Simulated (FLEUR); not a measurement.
# ZrB (Fm-3m) in FLEUR: a series of runs

The runs below take ZrB through band structure, equation of state, with PBE.

Everything below comes from runs of FLEUR MaX-R8.1 (later development tree). Logs are shortened: lines on timing, memory, paths and dates and some standing lists are left out, and cuts for length are marked.

## 1. The structure

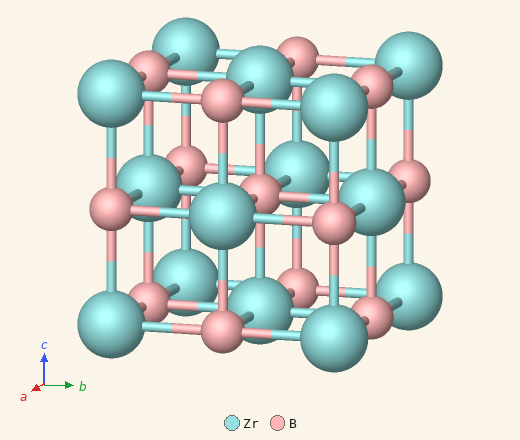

The structure, seen slightly off an axis (zirconium light teal, boron pink).

## 2. Band structure, PBE

inp.xml

```xml
<?xml version="1.0" encoding="UTF-8" standalone="no"?>
<fleurInput fleurInputVersion="0.39">
   <comment>
      ZrB                                                                                                 
   </comment>
   <calculationSetup>
      <cutoffs Kmax="4.5" Gmax="14.0" GmaxXC="14.0" numbands="0"/>
      <scfLoop itmax="60" minDistance="0.00001" maxIterBroyd="15" imix="Anderson" alpha="0.05" precondParam="0.0" spinf="2.0" sdNocoIR="T"/>
      <coreElectrons ctail="T" frcor="F" kcrel="0" coretail_lmax="0"/>
      <xcFunctional name="pbe" relativisticCorrections="F"/>
      <magnetism jspins="1"/>
      <soc l_soc="F" theta="0.0" phi="0.0" spav="F"/>
      <expertModes spex="0" secvar="F"/>
      <geometryOptimization l_f="F" forcealpha="1.0" forcemix="BFGS" epsdisp="0.00001" epsforce="0.00001"/>
      <ldaU l_linMix="F" mixParam="0.05" spinf="1.0"/>
   </calculationSetup>
   <cell>
      <bzIntegration valenceElectrons="15.0" mode="hist" fermiSmearingEnergy="0.00183747">
         <kPointListSelection listName="default-1"/>
         <!-- k-points included here -->
         <xi:include xmlns:xi="http://www.w3.org/2001/XInclude" href="kpts.xml"> </xi:include>
      </bzIntegration>
      <!-- symmetry operations included here -->
      <xi:include xmlns:xi="http://www.w3.org/2001/XInclude" href="sym.xml"> </xi:include>
      <bulkLattice scale="1.0">
[... 31 lines left out ...]
            <stateOccupation state="(2p3/2)" spinUp="0.333333" spinDown="0.333333"/>
         </electronConfig>
         <energyParameters s="2" p="2" d="3" f="4"/>
         <lo type="SCLO" l="0" n="2" eDeriv="2"/>
         <lo type="SCLO" l="1" n="2" eDeriv="2"/>
         <lo type="SCLO" l="2" n="3" eDeriv="2"/>
      </species>
   </atomSpecies>
   <atomGroups>
      <atomGroup species="Zirconium (Zr)">
         <relPos label="                   1">.0000000000 .0000000000 .0000000000</relPos>
         <force calculate="T" relaxXYZ="TTT"/>
      </atomGroup>
      <atomGroup species="Boron (B)">
         <relPos label="                   2">1.000/2.000 1.000/2.000 1.000/2.000</relPos>
         <force calculate="T" relaxXYZ="TTT"/>
      </atomGroup>
   </atomGroups>
   <output dos="F" band="F" slice="F">
      <checks vchk="F" cdinf="F"/>
      <bandDOS minEnergy="-.5*Htr" maxEnergy="0.5*Htr" sigma="0.015" storeEVData="T"/>
      <vacuumDOS vacdos="F" integ="F" star="F" nstars="0" locx1="0.0" locy1="0.0" locx2="0.0" locy2="0.0" nstm="0" tworkf="0.0"/>
      <unfoldingBand unfoldBand="F" supercellX="1" supercellY="1" supercellZ="1"/>
      <plotting iplot="0" polar="F">
         <plot TwoD="T" vec1="  1.0  0.0  0.0" vec2="  0.0  1.0  0.0" vec3="  0.0  0.0  1.0" zero="  0.0  0.0  0.0" file="plot"/>
      </plotting>
      <chargeDensitySlicing numkpt="0" minEigenval="0.0" maxEigenval="0.0" nnne="0" pallst="F"/>
      <specialOutput eonly="F"/>
      <moessbauerParams electricFieldGradient="T" isomerShift="T" coreHyperfine="T" valenceHyperfine="T"/>
      <magneticCircularDichroism mcd="F" energyLo="-10.0" energyUp="0.0"/>
   </output>
  <!-- We include the file relax.xml here to enable relaxations (see documentation) -->
  <xi:include xmlns:xi="http://www.w3.org/2001/XInclude" href="relax.xml"> <xi:fallback/> </xi:include>
</fleurInput>
```

crystal.txt

```
ZrB
&input cartesian=F /
0.0000000000  2.3250000000  2.3250000000
2.3250000000  0.0000000000  2.3250000000
2.3250000000  2.3250000000  0.0000000000
1.8897261246
1.0 1.0 1.0

2
40 0.0000000000  0.0000000000  0.0000000000
5 0.5000000000  0.5000000000  0.5000000000

&kpt div1=10 div2=10 div3=10 gamma=T /
```

inp.xml (bands)

```
<?xml version="1.0" encoding="UTF-8" standalone="no"?>
<fleurInput fleurInputVersion="0.39">
   <comment>
      ZrB                                                                                                 
   </comment>
   <calculationSetup>
      <cutoffs Kmax="4.5" Gmax="14.0" GmaxXC="14.0" numbands="0"/>
      <scfLoop itmax="60" minDistance="0.00001" maxIterBroyd="15" imix="Anderson" alpha="0.05" precondParam="0.0" spinf="2.0" sdNocoIR="T"/>
      <coreElectrons ctail="T" frcor="F" kcrel="0" coretail_lmax="0"/>
      <xcFunctional name="pbe" relativisticCorrections="F"/>
      <magnetism jspins="1"/>
      <soc l_soc="F" theta="0.0" phi="0.0" spav="F"/>
      <expertModes spex="0" secvar="F"/>
      <geometryOptimization l_f="F" forcealpha="1.0" forcemix="BFGS" epsdisp="0.00001" epsforce="0.00001"/>
      <ldaU l_linMix="F" mixParam="0.05" spinf="1.0"/>
   </calculationSetup>
   <cell>
      <bzIntegration valenceElectrons="15.0" mode="hist" fermiSmearingEnergy="0.00183747">
         <kPointListSelection listName="path-1"/>
         <!-- k-points included here -->
         <xi:include xmlns:xi="http://www.w3.org/2001/XInclude" href="kpts.xml"> </xi:include>
      </bzIntegration>
      <!-- symmetry operations included here -->
      <xi:include xmlns:xi="http://www.w3.org/2001/XInclude" href="sym.xml"> </xi:include>
      <bulkLattice scale="1.0">
         <bravaisMatrix>
[... 30 lines left out ...]
            <stateOccupation state="(2p3/2)" spinUp="0.333333" spinDown="0.333333"/>
         </electronConfig>
         <energyParameters s="2" p="2" d="3" f="4"/>
         <lo type="SCLO" l="0" n="2" eDeriv="2"/>
         <lo type="SCLO" l="1" n="2" eDeriv="2"/>
         <lo type="SCLO" l="2" n="3" eDeriv="2"/>
      </species>
   </atomSpecies>
   <atomGroups>
      <atomGroup species="Zirconium (Zr)">
         <relPos label="                   1">.0000000000 .0000000000 .0000000000</relPos>
         <force calculate="T" relaxXYZ="TTT"/>
      </atomGroup>
      <atomGroup species="Boron (B)">
         <relPos label="                   2">1.000/2.000 1.000/2.000 1.000/2.000</relPos>
         <force calculate="T" relaxXYZ="TTT"/>
      </atomGroup>
   </atomGroups>
   <output dos="F" band="T" slice="F">
      <checks vchk="F" cdinf="F"/>
      <bandDOS minEnergy="-.5*Htr" maxEnergy="0.5*Htr" sigma="0.015" storeEVData="T"/>
      <vacuumDOS vacdos="F" integ="F" star="F" nstars="0" locx1="0.0" locy1="0.0" locx2="0.0" locy2="0.0" nstm="0" tworkf="0.0"/>
      <unfoldingBand unfoldBand="F" supercellX="1" supercellY="1" supercellZ="1"/>
      <plotting iplot="0" polar="F">
         <plot TwoD="T" vec1="  1.0  0.0  0.0" vec2="  0.0  1.0  0.0" vec3="  0.0  0.0  1.0" zero="  0.0  0.0  0.0" file="plot"/>
      </plotting>
      <chargeDensitySlicing numkpt="0" minEigenval="0.0" maxEigenval="0.0" nnne="0" pallst="F"/>
      <specialOutput eonly="F"/>
      <moessbauerParams electricFieldGradient="T" isomerShift="T" coreHyperfine="T" valenceHyperfine="T"/>
      <magneticCircularDichroism mcd="F" energyLo="-10.0" energyUp="0.0"/>
   </output>
  <!-- We include the file relax.xml here to enable relaxations (see documentation) -->
  <xi:include xmlns:xi="http://www.w3.org/2001/XInclude" href="relax.xml"> <xi:fallback/> </xi:include>
</fleurInput>
```

Potentials or basis: all-electron, FLAPW.

Run with:

```console
> inpgen -f crystal.txt -profile fastHighL
> # inp.xml edited to the form shown
> fleur_MPI
> fleur_MPI   # second run, on inp.xml (bands)
```

What it wrote:

```text
Welcome to FLEUR        (www.flapw.de)
      MaX-Release 8.1          (www.max-centre.eu)

 ========== k-point set info ==========
 Selected k-point list: default-1
 k-point list type: mesh
 10 x 10 x 10
 Number of k points: 47

 ------------Calculation Setup---------------------------
 Number of MPI-tasks      :            1
 Number of PE/node        :            1
 Number of OMP-threads    :            1
 Most efficient MPI parallelization for:
           1          47
 Additional eigenvalue parallelization possible
 Number of basis functions:          344
 Approximate size of matrices (H+S) per k-point:         0.002 GB
 --------------------------------------------------------
Nuclear radius smaller than smallest radial mesh point for atom type 2 -- skipping its core isomer shift
Nuclear radius smaller than smallest radial mesh point for atom type 2 -- skipping its isomer shift
 Iteration:     1   Distance:      12.65298574 me/bohr^3
Nuclear radius smaller than smallest radial mesh point for atom type 2 -- skipping its core isomer shift
Nuclear radius smaller than smallest radial mesh point for atom type 2 -- skipping its isomer shift
 Iteration:     2   Distance:      11.20444519 me/bohr^3
Nuclear radius smaller than smallest radial mesh point for atom type 2 -- skipping its core isomer shift
Nuclear radius smaller than smallest radial mesh point for atom type 2 -- skipping its isomer shift
 Iteration:     3   Distance:       3.88780742 me/bohr^3
Nuclear radius smaller than smallest radial mesh point for atom type 2 -- skipping its core isomer shift
Nuclear radius smaller than smallest radial mesh point for atom type 2 -- skipping its isomer shift
 Iteration:     4   Distance:       2.43198825 me/bohr^3
Nuclear radius smaller than smallest radial mesh point for atom type 2 -- skipping its core isomer shift
Nuclear radius smaller than smallest radial mesh point for atom type 2 -- skipping its isomer shift
 Iteration:     5   Distance:       0.89561339 me/bohr^3
Nuclear radius smaller than smallest radial mesh point for atom type 2 -- skipping its core isomer shift
Nuclear radius smaller than smallest radial mesh point for atom type 2 -- skipping its isomer shift
 Iteration:     6   Distance:       0.43067861 me/bohr^3
Nuclear radius smaller than smallest radial mesh point for atom type 2 -- skipping its core isomer shift
Nuclear radius smaller than smallest radial mesh point for atom type 2 -- skipping its isomer shift
 Iteration:     7   Distance:       0.12825954 me/bohr^3
Nuclear radius smaller than smallest radial mesh point for atom type 2 -- skipping its core isomer shift
Nuclear radius smaller than smallest radial mesh point for atom type 2 -- skipping its isomer shift
 Iteration:     8   Distance:       0.03515405 me/bohr^3
Nuclear radius smaller than smallest radial mesh point for atom type 2 -- skipping its core isomer shift
Nuclear radius smaller than smallest radial mesh point for atom type 2 -- skipping its isomer shift
 Iteration:     9   Distance:       0.01634358 me/bohr^3
Nuclear radius smaller than smallest radial mesh point for atom type 2 -- skipping its core isomer shift
Nuclear radius smaller than smallest radial mesh point for atom type 2 -- skipping its isomer shift
 Iteration:    10   Distance:       0.00114126 me/bohr^3
Nuclear radius smaller than smallest radial mesh point for atom type 2 -- skipping its core isomer shift
Nuclear radius smaller than smallest radial mesh point for atom type 2 -- skipping its isomer shift
 Iteration:    11   Distance:       0.00086259 me/bohr^3
Nuclear radius smaller than smallest radial mesh point for atom type 2 -- skipping its core isomer shift
Nuclear radius smaller than smallest radial mesh point for atom type 2 -- skipping its isomer shift
 Iteration:    12   Distance:       0.00003746 me/bohr^3
Nuclear radius smaller than smallest radial mesh point for atom type 2 -- skipping its core isomer shift
Nuclear radius smaller than smallest radial mesh point for atom type 2 -- skipping its isomer shift
 Iteration:    13   Distance:       0.00010987 me/bohr^3
Nuclear radius smaller than smallest radial mesh point for atom type 2 -- skipping its core isomer shift
Nuclear radius smaller than smallest radial mesh point for atom type 2 -- skipping its isomer shift
 Iteration:    14   Distance:       0.00000618 me/bohr^3

 ********************************************************************
 Run finished successfully
 Stop message:
   all done
 ********************************************************************
```

It took 29 s on 1 thread of Arm Neoverse V2, shared host; peak memory 0.07 GiB.

Results:

| Item | Value |
| --- | --- |
| Free energy | -98616.2235 eV |
| Band gap along the path | none (metal or under the smearing width) |
| Valence electrons inside the program's atomic spheres | Zr 9.96; B 1.56 (radii Zr 2.47, B 1.6 bohr) |

Levels at the corners of the path, in eV from the Fermi level:
| point | band 6 | band 7 | band 8 | band 9 | band 10 | band 11 |
| --- | --- | --- | --- | --- | --- | --- |
| Γ | 1.93 | 1.93 | 1.93 | 3.71 | 3.71 | 3.82 |
| X | -1.11 | -0.29 | 2.55 | 2.55 | 5.48 | 6.94 |
| W | -0.96 | -0.96 | -0.96 | 5.20 | 5.20 | 6.96 |
| K | -1.73 | -0.71 | 0.28 | 3.22 | 6.06 | 7.29 |
| Γ | 1.93 | 1.93 | 1.93 | 3.71 | 3.71 | 3.82 |
| L | -3.61 | -1.41 | -1.41 | 5.78 | 5.78 | 7.38 |
| U | -1.73 | -0.71 | 0.28 | 3.22 | 6.06 | 7.29 |
| W | -0.96 | -0.96 | -0.96 | 5.20 | 5.20 | 6.96 |
| L | -3.61 | -1.41 | -1.41 | 5.78 | 5.78 | 7.38 |
| K | -1.73 | -0.71 | 0.28 | 3.22 | 6.06 | 7.29 |
| U | -1.73 | -0.71 | 0.28 | 3.22 | 6.06 | 7.29 |
| X | -1.11 | -0.29 | 2.55 | 2.55 | 5.48 | 6.94 |

Core levels (eV from the Fermi level):
```
atom                                                                                                                             levels
1 Zr  1s1/2 -17809.0, 2s1/2 -2460.1, 2p1/2 -2251.2, 2p3/2 -2165.3, 3s1/2 -396.4, 3p1/2 -318.6, 3p3/2 -304.9, 3d3/2 -167.9, 3d5/2 -165.4
 2 B                                                                                                                       1s1/2 -171.5
```

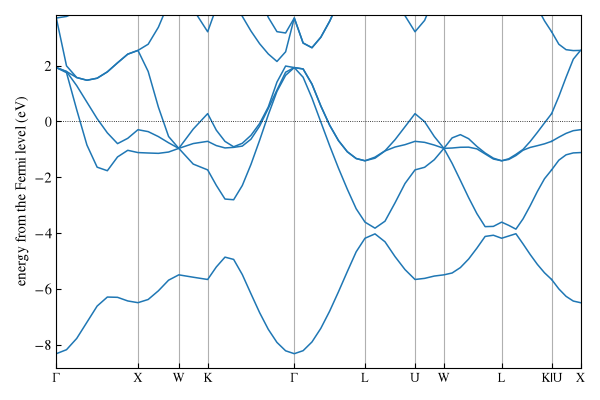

Bands along the path. Deeper bands lie below the picture.

## 3. Equation of state, PBE, 11.81 Å³/atom (volume scaled by 0.94)

Changes to inp.xml since step 2:

```diff
@@ -6,3 +6,3 @@
    <calculationSetup>
-      <cutoffs Kmax="4.5" Gmax="14.0" GmaxXC="14.0" numbands="0"/>
+      <cutoffs Kmax="4.65" Gmax="14.4" GmaxXC="14.4" numbands="0"/>
       <scfLoop itmax="60" minDistance="0.00001" maxIterBroyd="15" imix="Anderson" alpha="0.05" precondParam="0.0" spinf="2.0" sdNocoIR="T"/>
@@ -24,3 +24,3 @@
       <xi:include xmlns:xi="http://www.w3.org/2001/XInclude" href="sym.xml"> </xi:include>
-      <bulkLattice scale="1.0">
+      <bulkLattice scale="0.9795861087">
          <bravaisMatrix>
@@ -34,3 +34,3 @@
       <species name="Zirconium (Zr)" element="Zr" atomicNumber="40">
-         <mtSphere radius="2.47" gridPoints="817" logIncrement="0.016"/>
+         <mtSphere radius="2.39" gridPoints="817" logIncrement="0.016"/>
          <atomicCutoffs lmax="10" lnonsphr="10"/>
@@ -50,3 +50,3 @@
       <species name="Boron (B)" element="B" atomicNumber="5">
-         <mtSphere radius="1.6" gridPoints="529" logIncrement="0.019"/>
+         <mtSphere radius="1.55" gridPoints="529" logIncrement="0.019"/>
          <atomicCutoffs lmax="8" lnonsphr="8"/>
```

Potentials or basis: all-electron, FLAPW.

Run with:

```console
> inpgen -f crystal.txt -profile fastHighL
> # inp.xml edited to the form shown
> fleur_MPI -warn_only
```

Wall time 27 s (1 thread of Arm Neoverse V2, shared host); peak memory 0.08 GiB.

The run converged. Its results:

| Quantity | Value |
| --- | --- |
| Free energy | -98615.8099 eV |
| Band gap on the k mesh | none (metal or under the smearing width) |
| Valence electrons inside the program's atomic spheres | Zr 9.82; B 1.49 (radii Zr 2.39, B 1.55 bohr) |

## 4. Equation of state, PBE, 12.07 Å³/atom (volume scaled by 0.96)

Changes to inp.xml since step 3:

```diff
@@ -24,3 +24,3 @@
       <xi:include xmlns:xi="http://www.w3.org/2001/XInclude" href="sym.xml"> </xi:include>
-      <bulkLattice scale="0.9795861087">
+      <bulkLattice scale="0.9864848297">
          <bravaisMatrix>
```

Run with:

```console
> inpgen -f crystal.txt -profile fastHighL
> # inp.xml edited to the form shown
> fleur_MPI -warn_only
```

Wall time 29 s (1 thread of Arm Neoverse V2, shared host); peak memory 0.09 GiB.

Results (log left out):

| Quantity | Value |
| --- | --- |
| Free energy | -98615.9683 eV |
| Band gap on the k mesh | none (metal or under the smearing width) |
| Valence electrons inside the program's atomic spheres | Zr 9.78; B 1.47 (radii Zr 2.39, B 1.55 bohr) |

## 5. Equation of state, PBE, 12.57 Å³/atom

Changes to inp.xml since step 4:

```diff
@@ -24,3 +24,3 @@
       <xi:include xmlns:xi="http://www.w3.org/2001/XInclude" href="sym.xml"> </xi:include>
-      <bulkLattice scale="0.9864848297">
+      <bulkLattice scale="1.0000000000">
          <bravaisMatrix>
```

Run with:

```console
> inpgen -f crystal.txt -profile fastHighL
> # inp.xml edited to the form shown
> fleur_MPI -warn_only
```

Wall time 29 s (1 thread of Arm Neoverse V2, shared host); peak memory 0.09 GiB.

Results (log left out):

- Free energy: -98616.2235 eV
- Band gap on the k mesh: none (metal or under the smearing width)
- Valence electrons inside the program's atomic spheres: Zr 9.71; B 1.44 (radii Zr 2.39, B 1.55 bohr)

## 6. Equation of state, PBE, 13.07 Å³/atom (volume scaled by 1.04)

Changes to inp.xml since step 5:

```diff
@@ -24,3 +24,3 @@
       <xi:include xmlns:xi="http://www.w3.org/2001/XInclude" href="sym.xml"> </xi:include>
-      <bulkLattice scale="1.0000000000">
+      <bulkLattice scale="1.0131594038">
          <bravaisMatrix>
```

Potentials or basis: all-electron, FLAPW.

Run with:

```console
> inpgen -f crystal.txt -profile fastHighL
> # inp.xml edited to the form shown
> fleur_MPI -warn_only
```

Run time: 31 s. Hardware: 1 thread of Arm Neoverse V2, shared host; peak memory 0.09 GiB.

It converged, with:

```
Free energy                                           : -98616.4075 eV
Band gap on the k mesh                                : none (metal or under the smearing width)
Valence electrons inside the program's atomic spheres : Zr 9.64; B 1.42 (radii Zr 2.39, B 1.55 bohr)
```

## 7. Equation of state, PBE, 13.32 Å³/atom (volume scaled by 1.06)

Changes to inp.xml since step 6:

```diff
@@ -24,3 +24,3 @@
       <xi:include xmlns:xi="http://www.w3.org/2001/XInclude" href="sym.xml"> </xi:include>
-      <bulkLattice scale="1.0131594038">
+      <bulkLattice scale="1.0196128224">
          <bravaisMatrix>
```

Run with:

```console
> inpgen -f crystal.txt -profile fastHighL
> # inp.xml edited to the form shown
> fleur_MPI -warn_only
```

Wall time 31 s (1 thread of Arm Neoverse V2, shared host); peak memory 0.09 GiB.

It converged, with:

```
Free energy                                           : -98616.4763 eV
Band gap on the k mesh                                : none (metal or under the smearing width)
Valence electrons inside the program's atomic spheres : Zr 9.61; B 1.40 (radii Zr 2.39, B 1.55 bohr)
```
